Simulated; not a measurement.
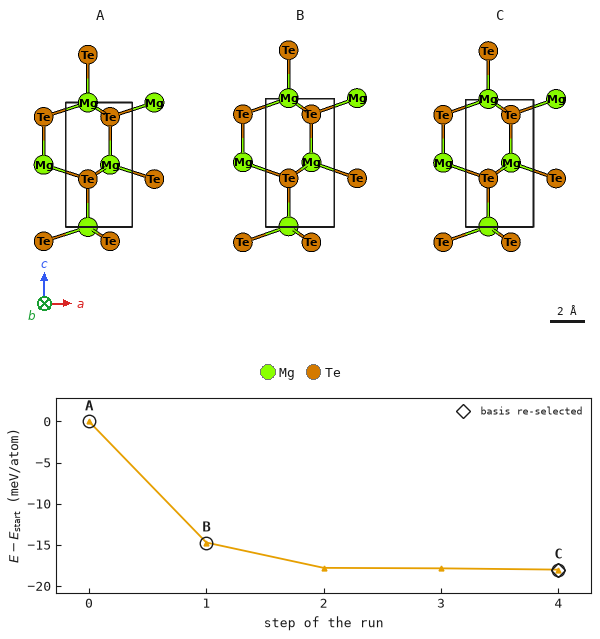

Frames of a relaxation of solid MgTe (set up in P6_3mc), marked on the history of the run. The picture is a ball-and-stick view of the cell of the calculation, seen along the b axis.

These are results of DFT PBE, scalar-relativistic, plane waves, PAW, not measurements. Settings: plane-wave cutoff 420 eV; k-point mesh 6 × 6 × 4; occupations gaussian; smearing width 0.02 eV; no spin polarisation; cell and atoms relaxed; force threshold 0.005 eV/Å; at most 80 steps.

**What happens along the run?**

The largest moves relative to the cell, 0.033 Å, are those of Mg and Te atoms. By element the largest moves are Te 0.033 Å, Mg 0.033 Å. Cell: a = b 4.520 → 4.607 Å (+1.9 %), c 7.330 → 7.506 Å (+2.4 %). Volume +6.4 %. Near-neighbour distances that change, for instance: Mg–Te 2.742 → 2.818 Å. The space group stays P6_3mc (No. 186). After 3 accepted moves (4 points after the start) the energy has fallen by 18.0 meV per atom. The largest force component goes from 0.23 to 0.0023 eV/Å. Pressure: 2.41 GPa at the start and 0.00 GPa at the end. The SCF was repeated once at an unchanged geometry on a basis and grid sized afresh for the cell, which shifted the energy by 0.2 meV per atom at most. From step 0 to 1: Mg and Te atoms move most (0.04 Å), volume +9.3 %, energy −14.7 meV per atom. From step 1 to 4: volume −2.7 %, energy −3.3 meV per atom.

Cost: a run of the PBE cell relaxation behind this (4 atoms in its input) needed 8.8 s on 4 threads of Intel Xeon 6975P-C (Granite Rapids), with a peak memory of 0.45 GiB. Command: `dft run input.yaml --threads 4 --pin off --max-ram 11264MiB --backend cpu --events-out ev --progress --plain --runs-dir out`. The host was shared with other jobs. The program was a development build.
